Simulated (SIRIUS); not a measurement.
# TiMo (Cmmm) in SIRIUS: notebook, part 2 of 3

SIRIUS 7.12.0.

**3. Single point, PBE**

Contents of sirius.json:

```json
{
  "control": {
    "processing_unit": "cpu",
    "std_evp_solver_name": "lapack",
    "gen_evp_solver_name": "lapack",
    "verbosity": 2,
    "print_forces": true,
    "ortho_rf": true,
    "use_second_variation": true,
    "rmt_max": 3.0,
    "num_bands_to_print": 24,
    "save_wf": true
  },
  "parameters": {
    "electronic_structure_method": "full_potential_lapwlo",
    "xc_functionals": ["XC_GGA_X_PBE", "XC_GGA_C_PBE"],
    "core_relativity": "dirac",
    "valence_relativity": "iora",
    "num_fv_states": 24,
    "smearing": "fermi_dirac",
    "smearing_width": 0.0011024797,
    "pw_cutoff": 20,
    "gk_cutoff": 3.68,
    "lmax_apw": 11,
    "lmax_rho": 8,
    "lmax_pot": 8,
    "num_mag_dims": 0,
    "auto_rmt": 0,
    "ngridk": [10, 10, 6],
    "shiftk": [0, 0, 0],
    "num_dft_iter": 80,
    "energy_tol": 1e-07,
    "density_tol": 1e-05,
    "use_symmetry": true
  },
  "settings": {"tol_ne": 1e-10},
  "iterative_solver": {"type": "exact"},
  "mixer": {"type": "anderson", "beta": 0.5, "max_history": 8},
  "unit_cell": {
    "lattice_vectors": [[3.0114146399, -4.460552715, 0.0], [3.0114146399, 4.460552715, 0.0], [0.0, 0.0, 8.0326994735]],
    "atom_types": ["Mo", "Ti"],
    "atom_files": {"Mo": "Mo.json", "Ti": "Ti.json"},
    "atoms": {"Mo": [[0.0, 0.0, 0.0]], "Ti": [[0.5, 0.5, 0.5]]}
  }
}
```

Contents of Mo.json:

```json
{
  "name": "molybdenum",
  "symbol": "Mo",
  "number": 42,
  "mass": 95.96,
  "rmin": 1e-06,
  "rmt": 2.54,
  "nrmt": 800,
  "rinf": 17.03,
  "core": "1s2s2p3s3p3d",
  "valence": [
    {"basis": [{"enu": 0.16, "dme": 0, "n": 0, "auto": 0}, {"enu": 0.16, "dme": 1, "n": 0, "auto": 0}]},
    {"l": 0, "n": 1, "basis": [{"enu": 0.26, "dme": 0, "n": 0, "auto": 0}]},
    {"l": 1, "n": 2, "basis": [{"enu": 0.26, "dme": 0, "n": 0, "auto": 0}]},
    {"l": 2, "n": 3, "basis": [{"enu": 0.26, "dme": 0, "n": 0, "auto": 0}]},
    {"l": 3, "n": 4, "basis": [{"enu": 0.26, "dme": 0, "n": 0, "auto": 0}]}
  ],
  "lo": [
    {"l": 0, "basis": [{"enu": 0.26, "dme": 0, "n": 0, "auto": 0}, {"enu": 0.26, "dme": 1, "n": 0, "auto": 0}]},
    {
      "l": 0,
      "basis": [{"enu": -1.9559, "dme": 0, "n": 4, "auto": 1}, {"enu": -1.9559, "dme": 1, "n": 4, "auto": 1}]
    },
    {
      "l": 0,
      "basis": [{"enu": -1.9559, "dme": 1, "n": 4, "auto": 1}, {"enu": 0.26, "dme": 0, "n": 0, "auto": 0}]
    },
    {"l": 0, "basis": [{"enu": 0.26, "dme": 0, "n": 0, "auto": 0}, {"enu": 2.74, "dme": 0, "n": 0, "auto": 0}]},
    {"l": 1, "basis": [{"enu": 0.26, "dme": 0, "n": 0, "auto": 0}, {"enu": 0.26, "dme": 1, "n": 0, "auto": 0}]},
    {
      "l": 1,
      "basis": [{"enu": -1.0113, "dme": 0, "n": 4, "auto": 1}, {"enu": -1.0113, "dme": 1, "n": 4, "auto": 1}]
    },
    {
      "l": 1,
      "basis": [{"enu": -1.0113, "dme": 1, "n": 4, "auto": 1}, {"enu": 0.26, "dme": 0, "n": 0, "auto": 0}]
    },
    {"l": 1, "basis": [{"enu": 0.26, "dme": 0, "n": 0, "auto": 0}, {"enu": 3.112, "dme": 0, "n": 0, "auto": 0}]},
    {"l": 2, "basis": [{"enu": 0.26, "dme": 0, "n": 0, "auto": 0}, {"enu": 0.26, "dme": 1, "n": 0, "auto": 0}]},
    {"l": 2, "basis": [{"enu": 0.26, "dme": 1, "n": 0, "auto": 0}, {"enu": 0.26, "dme": 2, "n": 0, "auto": 0}]},
    {"l": 2, "basis": [{"enu": 0.26, "dme": 0, "n": 0, "auto": 0}, {"enu": 2.678, "dme": 0, "n": 0, "auto": 0}]},
    {"l": 3, "basis": [{"enu": 0.26, "dme": 0, "n": 0, "auto": 0}, {"enu": 0.26, "dme": 1, "n": 0, "auto": 0}]},
    {"l": 3, "basis": [{"enu": 0.26, "dme": 0, "n": 0, "auto": 0}, {"enu": 2.957, "dme": 0, "n": 0, "auto": 0}]}
  ],
  "free_atom": [... radial grid and density of the free atom, the start of the SCF ...]
}
```

Contents of Ti.json:

```json
{
  "name": "titanium",
  "symbol": "Ti",
  "number": 22,
  "mass": 47.867,
  "rmin": 1e-06,
  "rmt": 2.39,
  "nrmt": 800,
  "rinf": 17.51,
  "core": "1s2s2p",
  "valence": [
    {"basis": [{"enu": 0.16, "dme": 0, "n": 0, "auto": 0}, {"enu": 0.16, "dme": 1, "n": 0, "auto": 0}]},
    {"l": 0, "n": 1, "basis": [{"enu": 0.26, "dme": 0, "n": 0, "auto": 0}]},
    {"l": 1, "n": 2, "basis": [{"enu": 0.26, "dme": 0, "n": 0, "auto": 0}]},
    {"l": 2, "n": 3, "basis": [{"enu": 0.26, "dme": 0, "n": 0, "auto": 0}]},
    {"l": 3, "n": 4, "basis": [{"enu": 0.26, "dme": 0, "n": 0, "auto": 0}]}
  ],
  "lo": [
    {"l": 0, "basis": [{"enu": 0.26, "dme": 0, "n": 0, "auto": 0}, {"enu": 0.26, "dme": 1, "n": 0, "auto": 0}]},
    {
      "l": 0,
      "basis": [{"enu": -1.8603, "dme": 0, "n": 3, "auto": 1}, {"enu": -1.8603, "dme": 1, "n": 3, "auto": 1}]
    },
    {
      "l": 0,
      "basis": [{"enu": -1.8603, "dme": 1, "n": 3, "auto": 1}, {"enu": 0.26, "dme": 0, "n": 0, "auto": 0}]
    },
    {"l": 0, "basis": [{"enu": 0.26, "dme": 0, "n": 0, "auto": 0}, {"enu": 3.0611, "dme": 0, "n": 0, "auto": 0}]},
    {"l": 1, "basis": [{"enu": 0.26, "dme": 0, "n": 0, "auto": 0}, {"enu": 0.26, "dme": 1, "n": 0, "auto": 0}]},
    {
      "l": 1,
      "basis": [{"enu": -1.0003, "dme": 0, "n": 3, "auto": 1}, {"enu": -1.0003, "dme": 1, "n": 3, "auto": 1}]
    },
    {
      "l": 1,
      "basis": [{"enu": -1.0003, "dme": 1, "n": 3, "auto": 1}, {"enu": 0.26, "dme": 0, "n": 0, "auto": 0}]
    },
    {"l": 1, "basis": [{"enu": 0.26, "dme": 0, "n": 0, "auto": 0}, {"enu": 3.4812, "dme": 0, "n": 0, "auto": 0}]},
    {"l": 2, "basis": [{"enu": 0.26, "dme": 0, "n": 0, "auto": 0}, {"enu": 0.26, "dme": 1, "n": 0, "auto": 0}]},
    {"l": 2, "basis": [{"enu": 0.26, "dme": 1, "n": 0, "auto": 0}, {"enu": 0.26, "dme": 2, "n": 0, "auto": 0}]},
    {"l": 2, "basis": [{"enu": 0.26, "dme": 0, "n": 0, "auto": 0}, {"enu": 2.991, "dme": 0, "n": 0, "auto": 0}]},
    {"l": 3, "basis": [{"enu": 0.26, "dme": 0, "n": 0, "auto": 0}, {"enu": 0.26, "dme": 1, "n": 0, "auto": 0}]},
    {"l": 3, "basis": [{"enu": 0.26, "dme": 0, "n": 0, "auto": 0}, {"enu": 3.3062, "dme": 0, "n": 0, "auto": 0}]}
  ],
  "free_atom": [... radial grid and density of the free atom, the start of the SCF ...]
}
```

Contents of sirius_start.json:

```json
{
  "control": {
    "processing_unit": "cpu",
    "std_evp_solver_name": "lapack",
    "gen_evp_solver_name": "lapack",
    "verbosity": 1,
    "print_forces": false,
    "ortho_rf": true,
    "use_second_variation": true,
    "rmt_max": 3.0,
    "num_bands_to_print": 24,
    "save_wf": false
  },
  "parameters": {
    "electronic_structure_method": "full_potential_lapwlo",
    "xc_functionals": ["XC_LDA_X", "XC_LDA_C_PW"],
    "core_relativity": "dirac",
    "valence_relativity": "iora",
    "num_fv_states": 24,
    "smearing": "fermi_dirac",
    "smearing_width": 0.0055123983,
    "pw_cutoff": 20,
    "gk_cutoff": 2.95,
    "lmax_apw": 11,
    "lmax_rho": 8,
    "lmax_pot": 8,
    "num_mag_dims": 0,
    "auto_rmt": 0,
    "ngridk": [4, 4, 2],
    "shiftk": [0, 0, 0],
    "num_dft_iter": 30,
    "energy_tol": 0.01,
    "density_tol": 0.05,
    "use_symmetry": true
  },
  "settings": {"tol_ne": 1e-10},
  "iterative_solver": {"type": "exact"},
  "mixer": {"type": "anderson", "beta": 0.5, "max_history": 8},
  "unit_cell": {
    "lattice_vectors": [[3.0114146399, -4.460552715, 0.0], [3.0114146399, 4.460552715, 0.0], [0.0, 0.0, 8.0326994735]],
    "atom_types": ["Mo", "Ti"],
    "atom_files": {"Mo": "Mo.json", "Ti": "Ti.json"},
    "atoms": {"Mo": [[0.0, 0.0, 0.0]], "Ti": [[0.5, 0.5, 0.5]]}
  }
}
```

Potentials or basis: all-electron FP-LAPW, apw+lo standard.

The run is started by

```sh
$ OMP_NUM_THREADS=1 sirius.scf --input=sirius_start.json --output=start.json
$ OMP_NUM_THREADS=1 sirius.scf --input=sirius.json --output=output.json --task=1
```

Output:

```text
[info] SIRIUS version : 7.12.0
[info] number of MPI ranks           : 1
[info] MPI grid                      : 1 1
[info] maximum number of OMP threads : 1
[fft] FFT context for density and potential
[fft] =====================================
[fft]   plane wave cutoff                     : 20
[fft]   grid size                             : 40 40 54   total : 86400
[fft]   grid limits                           : -19 20   -19 20   -26 27
[fft]   number of G-vectors within the cutoff : 29105
[fft]   number of G-shells                    : 3998
[fft] FFT context for coarse grid
[fft] =====================================
[fft]   plane wave cutoff                     : 7.36
[fft]   grid size                             : 15 15 24   total : 5400
[fft]   grid limits                           : -7 7   -7 7   -11 12
[fft]   number of G-vectors within the cutoff : 1451
[fft]   number of G-shells                    : 234
[unit cell] lattice vectors
[unit cell]   a1 :       3.0114146399     -4.4605527150      0.0000000000
[unit cell]   a2 :       3.0114146399      4.4605527150      0.0000000000
[unit cell]   a3 :       0.0000000000      0.0000000000      8.0326994735
[unit cell] reciprocal lattice vectors
[unit cell]   b1 :       1.0432281931     -0.7043056891      0.0000000000
[unit cell]   b2 :       1.0432281931      0.7043056891     -0.0000000000
[unit cell]   b3 :      -0.0000000000      0.0000000000      0.7822009684
[unit cell] unit cell volume :       215.79965615 [a.u.^3]
[unit cell] 1/sqrt(omega)    :         0.06807296
[unit cell] MT volume        :       125.82699775 (58.31%)
[unit cell] IT volume        :        89.97265839 (41.69%)
[unit cell] number of atom types : 2
[unit cell] type id : 0 symbol : Mo mt_radius :   2.540000 num_atoms : 1
[unit cell] type id : 1 symbol : Ti mt_radius :   2.390000 num_atoms : 1
[unit cell] total number of atoms : 2
[unit cell] number of symmetry classes : 2
[unit cell] atom id  type id  class id             position                      vector_field
[unit cell] ------------------------------------------------------------------------------------------
[unit cell]      0        0        0      0.00000   0.00000   0.00000      0.00000   0.00000   0.00000
[unit cell]      1        1        1      0.50000   0.50000   0.50000      0.00000   0.00000   0.00000
[unit cell] atom id         position (Cartesian, a.u.)
[unit cell] ---------------------------------------------
[unit cell]      0       0.000000    0.000000    0.000000
[unit cell]      1       3.011415    0.000000    4.016350
[unit cell] class id : 0 atom id : 0
[... 460 lines left out ...]
[diagonalize] ik:  123   -1.828991   -1.734169   -0.897223   -0.882547   -0.880168   -0.875717   -0.865741   -0.859506    0.254345    0.264332    0.286590    0.307808    0.374245    0.388629    0.411665    0.414661    0.481710    0.535462    0.622654    0.626511    0.670005    0.746090    0.862629    0.873813
[generate_core_charge_density] atom class : 0
[generate_core_charge_density]   n,l,k : 1 0 1  energy :        -727.61024854
[generate_core_charge_density]   n,l,k : 2 0 1  energy :        -102.28953164
[generate_core_charge_density]   n,l,k : 2 1 1  energy :         -94.05668521
[generate_core_charge_density]   n,l,k : 2 1 2  energy :         -90.14034002
[generate_core_charge_density]   n,l,k : 3 0 1  energy :         -16.97125290
[generate_core_charge_density]   n,l,k : 3 1 1  energy :         -13.83879531
[generate_core_charge_density]   n,l,k : 3 1 2  energy :         -13.19396256
[generate_core_charge_density]   n,l,k : 3 2 2  energy :          -7.65822496
[generate_core_charge_density]   n,l,k : 3 2 3  energy :          -7.53613563
[generate_core_charge_density] atom class : 1
[generate_core_charge_density]   n,l,k : 1 0 1  energy :        -178.36065835
[... 34 lines left out ...]
[find] valence_eval_sum               :     -14.41463997
[find] core_eval_sum                  :   -2888.40119460
[find] kinetic energy                 :    5060.32513889
[find] enuc                           :   -5924.15316683
[find] <rho|V^{XC}>                   :    -216.22235236
[find] <rho|E^{XC}>                   :    -166.12781820
[find] <mag|B^{XC}>                   :       0.00000000
[find] <rho|V^{H}>                    :   -7746.91862110
[find] smearing (-TS)                 :      -0.00023312
[find] SCF correction                 :       0.00000210
[find] Total energy                   :   -4903.41515458 (Ha),   -9806.83030916 (Ry)
[find] Free energy (E-TS)             :   -4903.41538770 (Ha),   -9806.83077541 (Ry)
[find] band gap (eV)                  :       0.00000000
[find] Efermi                         :       0.37000434
[find] iteration : 11, RMS (target) : 1.1705e-06 (1.0000e-05) , energy difference (target) : 1.4004e-08 (1.0000e-07)
[find] converged after 12 SCF iterations!
[find] Charges and magnetic moments
[find] --------------------------------------------------------------------------------
[find] atom      charge    core leakage
[find] --------------------------------------------------------------------------------
[find]    0   40.432829    4.958071e-07
[find]    1   20.480928    6.722392e-10
[find] total core leakage    : 4.96479298e-07
[find] interstitial charge   : 3.086240
[find] total charge          : 63.999997
[find] Energy
[find] --------------------------------------------------------------------------------
[find] valence_eval_sum               :     -14.41463997
[find] core_eval_sum                  :   -2888.40119460
[find] kinetic energy                 :    5060.32513889
[find] enuc                           :   -5924.15316683
[find] <rho|V^{XC}>                   :    -216.22235236
[find] <rho|E^{XC}>                   :    -166.12781820
[find] <mag|B^{XC}>                   :       0.00000000
[find] <rho|V^{H}>                    :   -7746.91862110
[find] smearing (-TS)                 :      -0.00023312
[find] SCF correction                 :       0.00000210
[find] Total energy                   :   -4903.41515458 (Ha),   -9806.83030916 (Ry)
[find] Free energy (E-TS)             :   -4903.41538770 (Ha),   -9806.83077541 (Ry)
[find] band gap (eV)                  :       0.00000000
[find] Efermi                         :       0.37000434
[ground_state]
[ground_state] ==== total Forces in Ha/bohr =====
[ground_state] atom:    0, force:       0.0000000      0.0000000      0.0000000
[ground_state] atom:    1, force:       0.0000000      0.0000000      0.0000000
[ground_state] ==== contribution from density =====
[ground_state] atom:    0, force:       0.0000000      0.0000000      0.0000000
[ground_state] atom:    1, force:       0.0000000      0.0000000      0.0000000
[ground_state] ==== contribution from Hartree potential =====
[ground_state] atom:    0, force:       0.0000000      0.0000000      0.0000000
[ground_state] atom:    1, force:       0.0000000      0.0000000      0.0000000
[ground_state] ==== contribution from IBS =====
[ground_state] atom:    0, force:       0.0000000      0.0000000      0.0000000
[ground_state] atom:    1, force:       0.0000000      0.0000000      0.0000000
```

Wall time 2.6 min (1 thread of Arm Neoverse V1, shared host); peak memory 0.68 GiB.

What came out:

- Free energy: -133428.7300 eV
- Band gap on the k mesh: none (metal or under the smearing width)
- All electrons inside the program's atomic spheres: Mo 40.43; Ti 20.48 (radii Mo 2.54, Ti 2.39 bohr)

Levels at points of the mesh, in eV from the Fermi level:
| k point | band 9 | band 10 | band 11 | band 12 | band 13 | band 14 | band 15 | band 16 | band 17 | band 18 |
| --- | --- | --- | --- | --- | --- | --- | --- | --- | --- | --- |
| (0.00, 0.00, 0.00) | -6.28 | -3.77 | -1.71 | -0.46 | 0.00 | 1.09 | 2.36 | 2.38 | 2.73 | 2.92 |
| (0.50, 0.00, 0.00) | -3.20 | -1.88 | -1.77 | -1.34 | -0.25 | 0.12 | 1.69 | 2.42 | 3.09 | 3.30 |
| (0.50, 0.50, 0.00) | -4.06 | -3.52 | -3.22 | -1.84 | 0.99 | 3.24 | 3.68 | 3.69 | 4.30 | 4.60 |
| (0.00, 0.00, 0.50) | -4.46 | -3.77 | -1.24 | -0.35 | 0.36 | 0.87 | 1.24 | 1.54 | 2.11 | 2.16 |
| (0.50, 0.00, 0.50) | -3.78 | -3.69 | -1.79 | -1.18 | 1.55 | 2.04 | 2.66 | 2.69 | 3.19 | 3.22 |
| (0.50, 0.50, 0.50) | -3.22 | -2.74 | -1.54 | -1.13 | 0.08 | 1.13 | 1.27 | 1.94 | 4.00 | 4.26 |

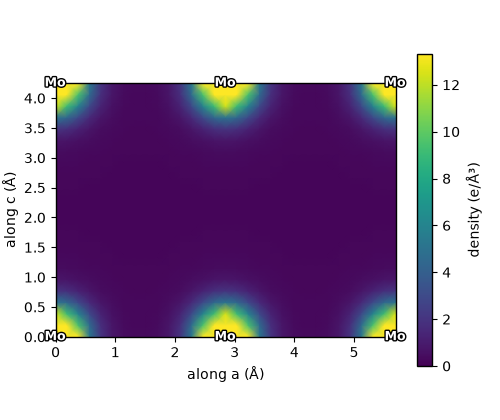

Electron density as the program wrote it (all-electron density) in the ac plane at y = 0.000 (fractional), which holds Mo.

**4. Single point, PBE**

sirius.json, as its differences from that of step 3:

```diff
@@ -20,3 +20,3 @@
     "smearing": "fermi_dirac",
-    "smearing_width": 0.0011024797,
+    "smearing_width": 0.0036749322,
     "pw_cutoff": 20,
```

Mo.json is that of step 3.

Ti.json is that of step 3.

sirius_start.json is that of step 3.

The run is started by

```sh
$ OMP_NUM_THREADS=1 sirius.scf --input=sirius_start.json --output=start.json
$ OMP_NUM_THREADS=1 sirius.scf --input=sirius.json --output=output.json --task=1
```

Wall time 2.6 min (1 thread of Arm Neoverse V1, shared host); peak memory 0.68 GiB.

The run converged. Its results:

| Property | Result |
| --- | --- |
| Free energy | -133428.7634 eV |
| Band gap on the k mesh | none (metal or under the smearing width) |
| All electrons inside the program's atomic spheres | Mo 40.43; Ti 20.48 (radii Mo 2.54, Ti 2.39 bohr) |

Levels at points of the mesh, in eV from the Fermi level:
```csv
k point,band 10,band 11,band 12,band 13,band 14,band 15,band 16,band 17
"(0.00, 0.00, 0.00)",-3.77,-1.71,-0.45,0.00,1.09,2.35,2.39,2.73
"(0.50, 0.00, 0.00)",-1.89,-1.77,-1.34,-0.25,0.12,1.68,2.43,3.08
"(0.50, 0.50, 0.00)",-3.52,-3.21,-1.84,0.99,3.25,3.68,3.70,4.31
"(0.00, 0.00, 0.50)",-3.76,-1.25,-0.36,0.37,0.88,1.24,1.53,2.12
"(0.50, 0.00, 0.50)",-3.69,-1.79,-1.17,1.56,2.04,2.66,2.69,3.20
"(0.50, 0.50, 0.50)",-2.74,-1.53,-1.13,0.08,1.13,1.28,1.95,4.01
```

**5. Single point, PBE**

sirius.json, as its differences from that of step 4:

```diff
@@ -20,3 +20,3 @@
     "smearing": "fermi_dirac",
-    "smearing_width": 0.0036749322,
+    "smearing_width": 0.0073498644,
     "pw_cutoff": 20,
```

Mo.json is that of step 4.

Ti.json is that of step 4.

sirius_start.json is that of step 4.

The run is started by

```sh
$ OMP_NUM_THREADS=1 sirius.scf --input=sirius_start.json --output=start.json
$ OMP_NUM_THREADS=1 sirius.scf --input=sirius.json --output=output.json --task=1
```

Run time: 2.6 min. Hardware: 1 thread of Arm Neoverse V1, shared host; peak memory 0.68 GiB.

Results (log left out):

| Property | Result |
| --- | --- |
| Free energy | -133428.8742 eV |
| Band gap on the k mesh | none (metal or under the smearing width) |
| All electrons inside the program's atomic spheres | Mo 40.43; Ti 20.48 (radii Mo 2.54, Ti 2.39 bohr) |

Levels at points of the mesh, in eV from the Fermi level:
```tsv
k point	band 11	band 12	band 13	band 14	band 15	band 16
(0.00, 0.00, 0.00)	-1.73	-0.47	-0.01	1.10	2.33	2.38
(0.50, 0.00, 0.00)	-1.76	-1.35	-0.24	0.12	1.66	2.44
(0.50, 0.50, 0.00)	-3.21	-1.85	0.99	3.25	3.68	3.70
(0.00, 0.00, 0.50)	-1.27	-0.37	0.39	0.88	1.21	1.50
(0.50, 0.00, 0.50)	-1.80	-1.18	1.56	2.02	2.64	2.68
(0.50, 0.50, 0.50)	-1.52	-1.13	0.06	1.11	1.28	1.95
```

(Continued in part 3 of 3.)
